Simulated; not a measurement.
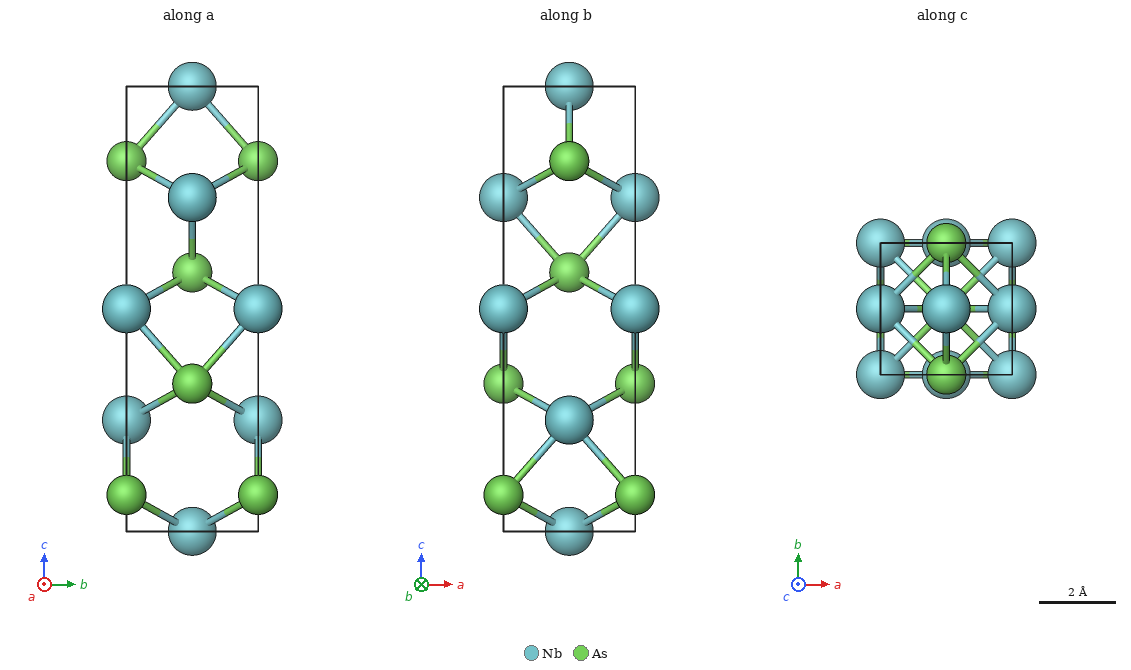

The image is a ball-and-stick drawing of a crystal, viewed along the a axis, along the b axis and along the c axis. The outline marks the conventional unit cell.

The composition is NbAs.

### Give the coordination environment of As.

Each As has six Nb in a trigonal prismatic arrangement at about 2.6 Å.

### How far does the bonding extend?

The bonds build a three-dimensional framework.

The structure comes from a structure listed in the Materials Project, with elements exchanged, so it need not be a known form of the compound. The final geometry of a relaxation with DFT PBE, scalar-relativistic, plane waves, PAW is shown.

The PBE cell relaxation behind this (4 atoms in its input) took 3.8 min of wall time on 2 threads of Intel Xeon Platinum 8259CL (Skylake/Cascade Lake), with a peak memory of 1.1 GiB. The host was shared, and the program was a development build.
